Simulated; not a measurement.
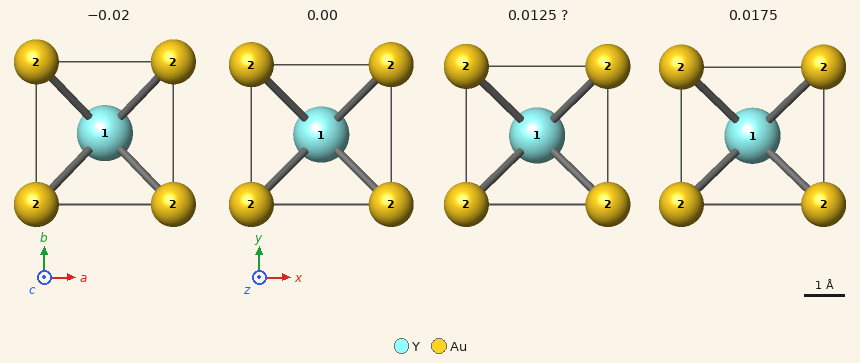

Energy scan for solid YAu (Pm-3m), in which the cell is strained along x and oppositely along y, with the atoms kept at their fractional coordinates. x, y and z are the Cartesian axes of the input. Style: ball-and-stick. Shown: the cell of the calculation, repeated 1 × 1 × 3 with one cell outlined, along the c axis.

These are results of DFT PBEsol, scalar-relativistic, plane waves, PAW, not measurements. Settings: plane-wave cutoff 420 eV; k-point mesh 14 × 14 × 14; occupations gaussian; smearing width 0.15 eV; no spin polarisation. Energies (free energies at the smearing named) are counted from the cell as listed in its source, which wasn't relaxed.

| strain | ΔE (meV/atom) |
| --- | --- |
| −0.0200 | 2.91 |
| −0.0100 | 0.71 |
| 0.0000 | 0.00 |
| 0.0025 | 0.05 |
| 0.0050 | 0.18 |
| 0.0075 | 0.40 |
| 0.0125 | ? |
| 0.0150 | 1.62 |
| 0.0175 | 2.21 |

> One row is withheld. What is its energy?

A straight line between the two neighbours gives 1.21 meV/atom. A cubic through the four nearest rows (0.0050, 0.0075, 0.0150, 0.0175) gives, with Lagrange weights, (−0.2000)(0.18) + (0.5000)(0.40) + (1.0000)(1.62) + (−0.3000)(2.21) = 1.12 meV/atom. The calculation gives 1.12 meV/atom, so the cubic is right to the digits shown and the straight line 0.09 meV/atom too high, as the curve bends upwards here.

The whole profile:

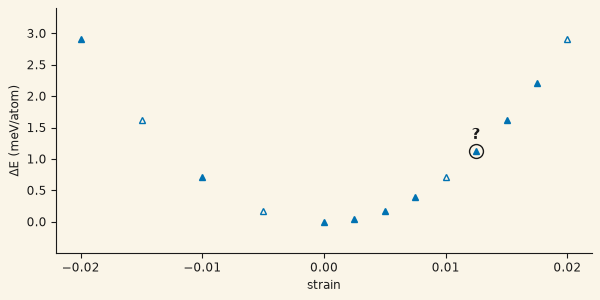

Run times: 9 of the runs behind this (PBEsol single point; inputs of 2 atoms) took 6.7 to 26 s of wall time each (median 19 s), on one thread of Arm Neoverse V1. Launch command: `dft run input.yaml --threads 1 --pin off --max-ram 2560MiB --backend cpu --events-out ev --progress --plain --runs-dir out`. The hosts were shared, and the program was a development build.
